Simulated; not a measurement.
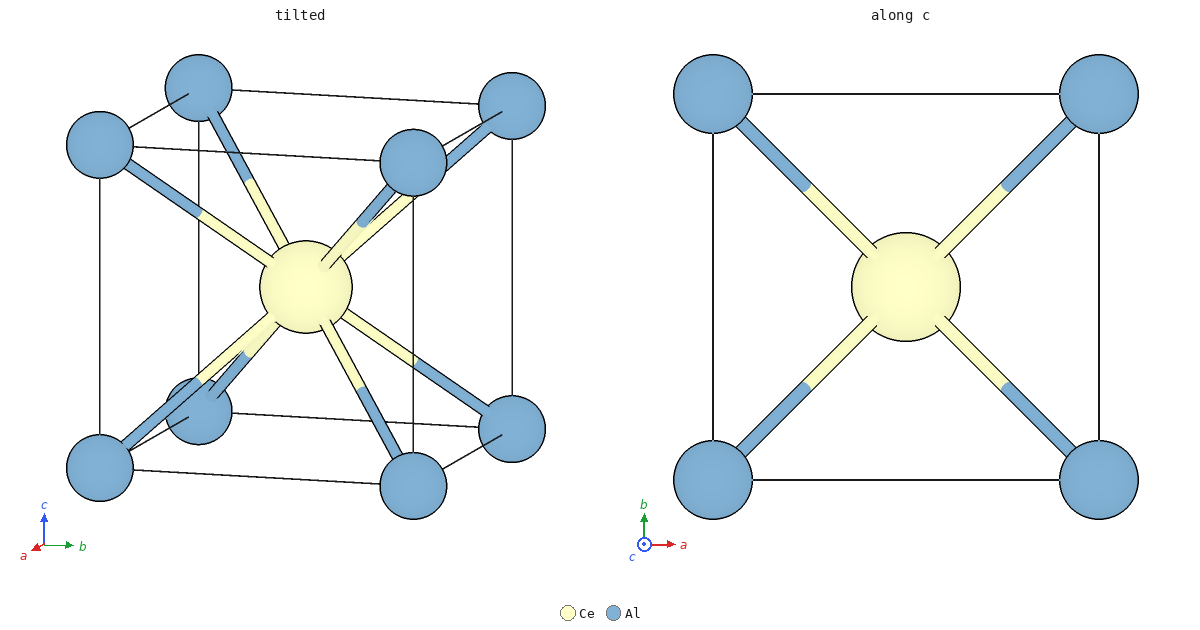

A ball-and-stick rendering, viewed slightly off an axis and along the c axis. The edges of the conventional unit cell are marked.

The bonds drawn are Al–Ce up to 3.31 Å (cut-off distances).

> Which compound is drawn?

CeAl. The cell holds 1 Ce, 1 Al, counting shared atoms by their share.

> State the lattice type.

Primitive cubic.

> Which space group does it belong to?

Pm-3m (No. 221), with Ce on 1b and Al on 1a.

> Name the structure type.

Caesium chloride (CsCl, B2) type.

> Describe the bonded network.

The bonds build a three-dimensional framework.

The cell started as a structure listed in the Materials Project. The cell was then strained or its atoms displaced on purpose. A calculation with the program used it as input.

At this level of theory the cell isn't at rest (compressed, at 18 GPa), so its distances can differ from those at equilibrium, the more so the softer the solid.

The run behind this (2 atoms in its input) took 1.2 s (wall time) on one thread of Arm Neoverse V2, with a peak memory of 0.3 GiB. The host was shared, so the time is rough. The program was a development build.
